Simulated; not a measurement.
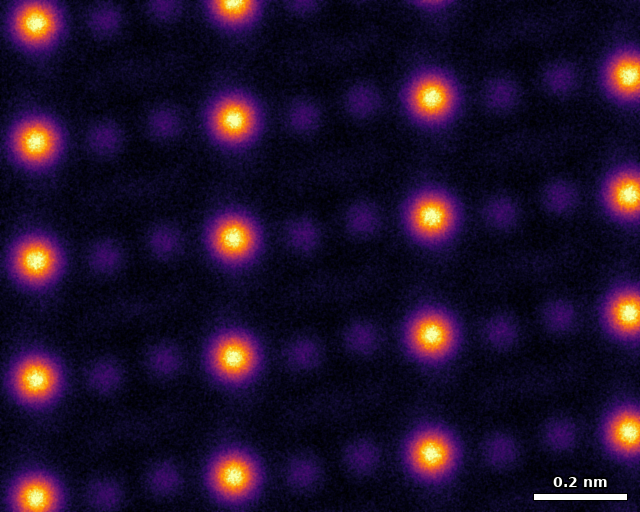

Dark-field STEM-like image of ThTi2O6 (C2/m, No. 12). Simulated incoherent Z contrast: every atom adds Z^1.6 spread by a probe of 0.65 Å full width; channelling and multiple scattering are left out. The probe carries 25 % of its weight in a tail 2.5 times as wide. The display is stretched by a gamma of 0.8; percentages refer to the linear signal. Shot noise was added. Structure: the geometry relaxed at fixed volume with the program, DFT PBE, scalar-relativistic, plane waves, PAW.

```xyz
18
Lattice="9.9468 0.0000 0.0000 0.0000 3.8410 0.0000 -3.4647 0.0000 6.1820" Properties=species:S:1:pos:R:3 pbc="T T T"
Th    0.0000    0.0000    0.0000
Ti    6.8294    0.0000    2.4272
Ti   -0.3473    0.0000    3.7548
O     6.3422    1.9205    2.5019
O     0.1399    1.9205    3.6801
O     8.6220    0.0000    1.9192
O    -2.1399    0.0000    4.2629
O     6.1301    0.0000    0.6774
O     0.3520    0.0000    5.5046
Th    4.9734    1.9205    0.0000
Ti    1.8560    1.9205    2.4272
Ti    4.6261    1.9205    3.7548
O     1.3688    0.0000    2.5019
O     5.1133    0.0000    3.6801
O     3.6486    1.9205    1.9192
O     2.8335    1.9205    4.2629
O     1.1567    1.9205    0.6774
O     5.3254    1.9205    5.5046
```

Question: Along which zone axis is the crystal seen: [011], [021], [010] or [111]? (Directions equivalent by symmetry count as one.)

Answer: [021]. The projected cells are 3.38 × 4.37 Å, 97° for [011]; 2.60 × 4.37 Å, 96° for [021]; 4.97 × 6.36 Å, 104° for [010]; 3.45 × 3.53 Å, 96° for [111], and the image repeats as the [021] one does.

Cost: the PBE fixed-volume relaxation behind this (9 atoms in its input) took 6.4 s of wall time on 8 threads (processor not recorded). Launch command: `dft run input.yaml --threads 8 --pin off --max-ram 12288MiB --backend cpu --events-out ev --progress --plain --runs-dir out`. The program was a development build.
